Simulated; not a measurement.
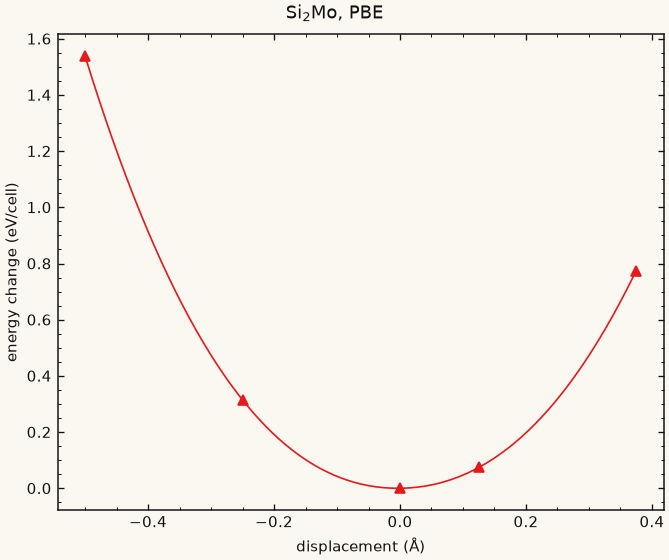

The figure shows the energy change against displacement for Si₂Mo, space group I4/mmm (No. 139).

Starting cell:
```xyz
3
Lattice="-1.6084 1.6084 3.9365 1.6084 -1.6084 3.9365 1.6084 1.6084 -3.9365" Properties=species:S:1:pos:R:3 pbc="T T T"
Si    0.0000    0.0000    2.6382
Si    0.0000    0.0000    5.2348
Mo    0.0000    0.0000    0.0000
```

Calculation: all atoms of one element of a crystal moved along a line, all else fixed, by plane-wave density functional theory with PAW datasets, free energies less that of the undisturbed cell; scalar-relativistic. Level: PBE, no spin polarisation.

| setting | value |
| --- | --- |
| wave cutoff | 420 eV |
| k mesh | 20×20×20 |
| occupations | Gaussian |
| smearing width | 0.15 eV |
| k shift | (0, 0, 0) (mesh steps) |
| start | relaxed |
| moved element | Si |
| direction | (0.7071, −0.7071, 0) (Cartesian unit vector) |

Does the undistorted structure sit at the bottom of the curve?

Yes: the energy rises on both sides of the starting structure, which is therefore a minimum along this path.

The computed values:

```csv
displacement (Å),energy change (eV/cell)
-0.500,1.54
-0.250,0.31
0.000,0.00
0.125,0.07
0.375,0.77
```

Cost: 5 of the runs behind this (PBE single point; inputs of 3 atoms) needed 17 to 82 s of wall time each (median 55 s), on one thread of Arm Neoverse V2. Launch command: `dft run input.yaml --threads 1 --pin off --max-ram 2560MiB --backend cpu --events-out ev --progress --plain --runs-dir out`. The hosts were shared with other jobs. The program was a development build.
